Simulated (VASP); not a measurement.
## Energy of AlAs along an even scaling of the cell

System: AlAs (P6₃/mmc, 4 atoms in the cell).
Method: Kohn-Sham DFT of a periodic cell, PBE, VASP PAW PBE potentials, recommended, no spin polarisation (VASP 6.6.1).

The 7 runs differ only in the geometry, by an even scaling of the cell at fixed fractional positions. The structure derives from a Materials Project entry.

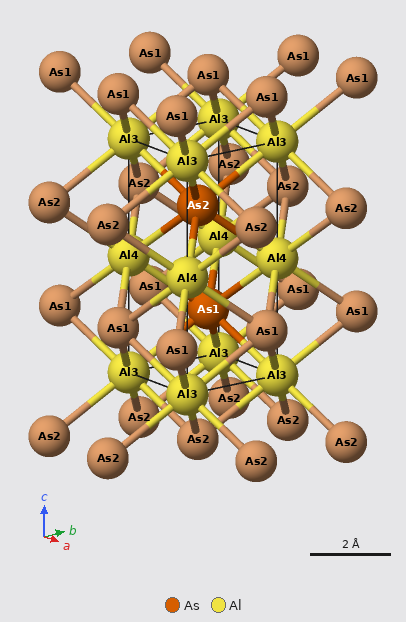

Figure 1. The structure of run 4 (ball-and-stick view of the cell of the calculation, seen slightly off an axis; neighbours outside the cell are drawn fainter; atoms are numbered from 1 in the order of the input).

**INCAR of run 4**
```
PREC = Accurate ; ENCUT = 520
EDIFF = 1E-7 ; ISMEAR = -1
SIGMA = 0.05 ; LREAL = F
LASPH = T ; NELM = 100
ALGO = Normal ; ISIF = 2
LWAVE = F ; LCHARG = F
GGA = PE ; NBANDS = 16
```

**KPOINTS of run 4**
```
regular mesh
0
Gamma
  8 8 5
```

**POSCAR of run 4**
```
AlAs
1.0
    3.7849014445      0.0000000000      0.0000000000
   -1.8924507223      3.2778208018      0.0000000000
    0.0000000000      0.0000000000      5.9955010000
As Al
2 2
Direct
    0.3333333333      0.6666666667      0.2500000000
    0.6666666667      0.3333333333      0.7500000000
    0.0000000000      0.0000000000      0.0000000000
    0.0000000000      0.0000000000      0.5000000000
```

Command:
```bash
cat potpaw_PBE.64/As/POTCAR potpaw_PBE.64/Al/POTCAR > POTCAR
mpirun -np 1 vasp_std > vasp.out
```

Lattice vectors (Å) and fractional positions of run 4:
```
   3.784901    0.000000    0.000000
  -1.892451    3.277821    0.000000
   0.000000    0.000000    5.995501
As  0.333333  0.666667  0.250000
As  0.666667  0.333333  0.750000
Al  0.000000  0.000000  0.000000
Al  0.000000  0.000000  0.500000
```

Run 6 has the same physical settings and fractional positions; its lattice vectors (Å) are:
```
   3.834708    0.000000    0.000000
  -1.917354    3.320955    0.000000
   0.000000    0.000000    6.074398
```

**Results, with one run withheld**

```tsv
run	volume per atom (Å³)	free energy per atom, from the lowest run given (meV)	pressure (GPa)
1	17.480	19.56	5.93
2	17.852	8.39	3.73
3	18.223	2.03	1.77
4	18.595	0.00	0.01
5	18.967	1.83	−1.56
6	19.339	?	?
7	19.711	15.48	−4.22
```

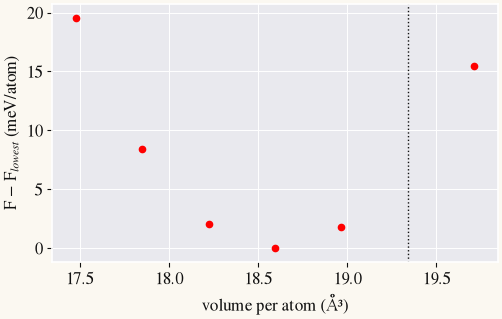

Figure 2. Free energy per atom of the runs given; the dotted line marks run 6.

Fit the runs given and predict run 6.

A cubic polynomial in V^(−2/3) (the Birch–Murnaghan form), fitted to the 6 runs given, misses them by at most 0.01 meV per atom. With x = V^(−2/3) − 0.14323 Å⁻², it reads F = 0.32068 + 828.55 x + 5.3693e+05 x² + 1.0948e+06 x³ (meV per atom). At run 6 it gives 7.11 meV per atom, and the run itself gives 7.11. The slope of the fit gives a pressure −dF/dV of −2.97 GPa there, and the run prints −2.97 GPa. The fit has its minimum at 18.598 Å³ per atom, where V d²F/dV² gives 83 GPa. Cell shape and fractional positions are held, so this is the stiffness under even scaling; the relaxed bulk modulus wasn't computed.

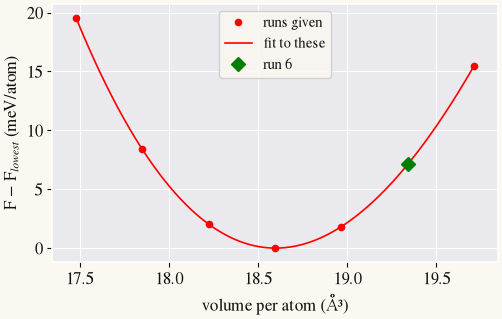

Figure 3. The fit and the withheld run.

**OSZICAR and lines of OUTCAR (run 6)**
```
N       E                     dE             d eps       ncg     rms          rms(c)
DAV:   1     0.354733028138E+02    0.35473E+02   -0.56853E+03   960   0.791E+02
DAV:   2    -0.152360985928E+02   -0.50709E+02   -0.46222E+02  1288   0.124E+02
DAV:   3    -0.179779282095E+02   -0.27418E+01   -0.26666E+01  1352   0.274E+01
DAV:   4    -0.180087535932E+02   -0.30825E-01   -0.30803E-01  1104   0.317E+00
DAV:   5    -0.180091936219E+02   -0.44003E-03   -0.44002E-03  1352   0.419E-01    0.370E+00
DAV:   6    -0.177980808008E+02    0.21111E+00   -0.21648E-01  1176   0.221E+00    0.210E+00
DAV:   7    -0.177677530732E+02    0.30328E-01   -0.10662E-01  1272   0.151E+00    0.702E-01
DAV:   8    -0.177661497303E+02    0.16033E-02   -0.95577E-03  1064   0.523E-01    0.119E-01
DAV:   9    -0.177661213530E+02    0.28377E-04   -0.87539E-04  1256   0.178E-01    0.554E-02
DAV:  10    -0.177661373661E+02   -0.16013E-04   -0.15457E-04  1072   0.725E-02    0.248E-02
DAV:  11    -0.177661370036E+02    0.36249E-06   -0.12917E-05  1280   0.214E-02    0.117E-02
DAV:  12    -0.177661361135E+02    0.89012E-06   -0.23254E-06  1152   0.823E-03    0.327E-03
DAV:  13    -0.177661364108E+02   -0.29733E-06   -0.14925E-07   992   0.245E-03    0.205E-03
DAV:  14    -0.177661363603E+02    0.50485E-07   -0.50869E-08   664   0.130E-03
   1 F= -.17766136E+02 E0= -.17761499E+02  d E =-.927513E-02
[... from OUTCAR:]
  free energy    TOTEN  =       -17.76613636 eV
  energy without entropy =      -17.75686123  energy(sigma->0) =      -17.76149879
 E-fermi :   5.8647     XC(G=0):  -9.9706     alpha+bet :-12.0491
  free  energy   TOTEN  =       -17.7661363603 eV
  energy  without entropy=      -17.7568612272  energy(sigma->0) =      -17.76149879
```

Wall time of the runs with 4 atoms in the input: PBE single point, 27 s; PBE equation of state (5 runs), 27 to 35 s each. They ran on one MPI rank of Intel Xeon Platinum 8259CL (Skylake/Cascade Lake). This isn't a like-for-like benchmark. The hosts were shared, so the times are rough.
